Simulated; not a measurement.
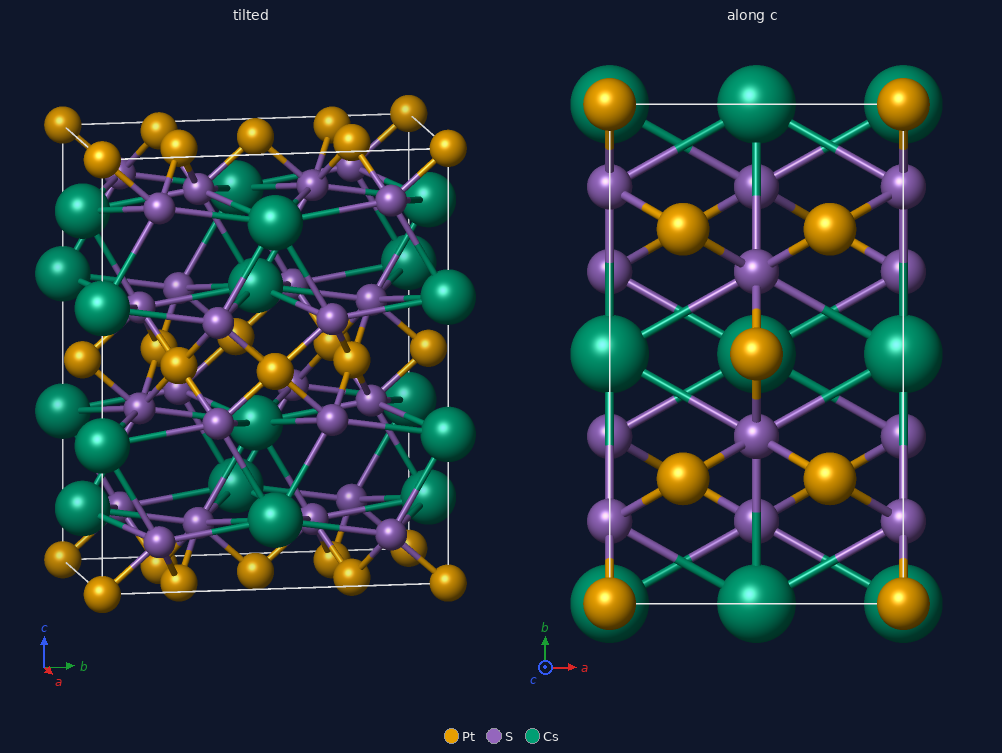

The crystal in a ball-and-stick representation, seen slightly off an axis and along the c axis. The frame is the conventional unit cell; atoms at its boundary are shown with their periodic copies. Cell: a = 6.38 Å, b = 10.84 Å, c = 13.58 Å, α = 90.00°, β = 90.00°, γ = 90.00°.

Note that this is a structure as deposited in the Crystallography Open Database, scaled to 99.6 % of the listed volume, and that it hasn't been relaxed. A calculation with the program used it as input.

Q: What structure is drawn here?

A: Chemical formula Cs₂Pt₃S₄. The lattice is face-centred orthorhombic and the space group Fmmm (No. 69). The cell holds 36 atoms (8 Cs, 12 Pt, 16 S), Z = 4. The Pt atoms are each bonded to four S in a distorted square planar arrangement at about 2.4 Å. The coordination shell of S holds four Cs and three Pt (about 3.6 to 3.7 Å to Cs, 2.4 Å to Pt). The Cs atoms are each bonded to eight S at about 3.6 to 3.7 Å. With all bonds counted the structure is a three-dimensional framework. Leaving out the bonds to Cs, what remains is Pt3S4 layers parallel to (001).

Electronic-structure method: unnamed code, DFT, PAW plane waves, r2SCAN. Parameters: plane waves up to 500 eV, k-points about 0.25 Å⁻¹ apart, cold smearing of 0.16 eV, no spin polarisation.

Q: Is the electronic structure metallic or gapped?

A: A semiconductor at this level, with a gap of 1.47 eV on the k-mesh.

Q: Give the Bader charge of each element.

A: Cs +0.82 e; Pt +0.17 e; S -0.54 e.

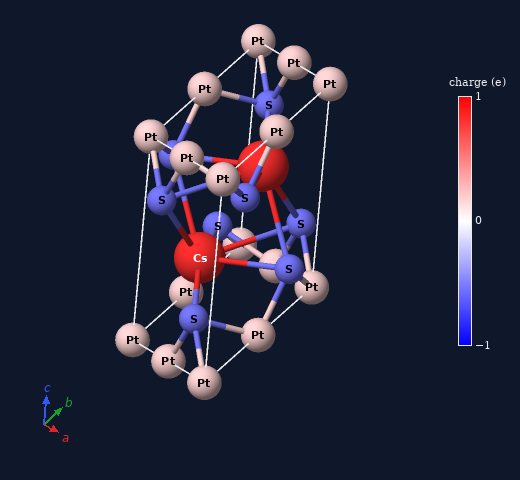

The atoms coloured by those charges. The run's cell of 9 atoms is drawn, so axes and origin can differ from the first picture.

Q: Is this an equilibrium geometry for the method given?

A: No. The largest force is 1.47 eV/Å, on S. The pressure is -2.1 GPa, so the cell would contract. The stress isn't hydrostatic: its largest component is 4.5 GPa in size.

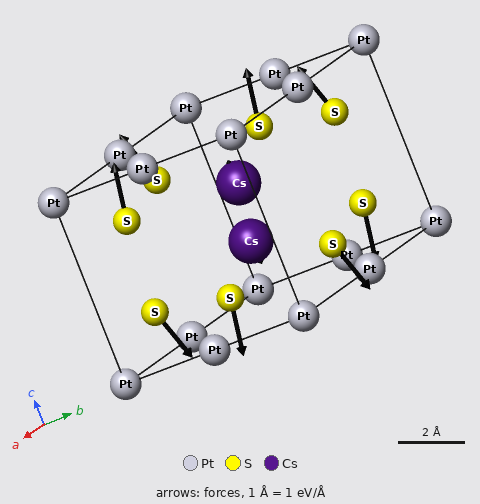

The forces as arrows. The run's cell of 9 atoms is drawn, so axes and origin can differ from the first picture.

Time and hardware: the run behind this (9 atoms in its input) needed 2.6 min on one thread (processor not recorded). The program was a development build.
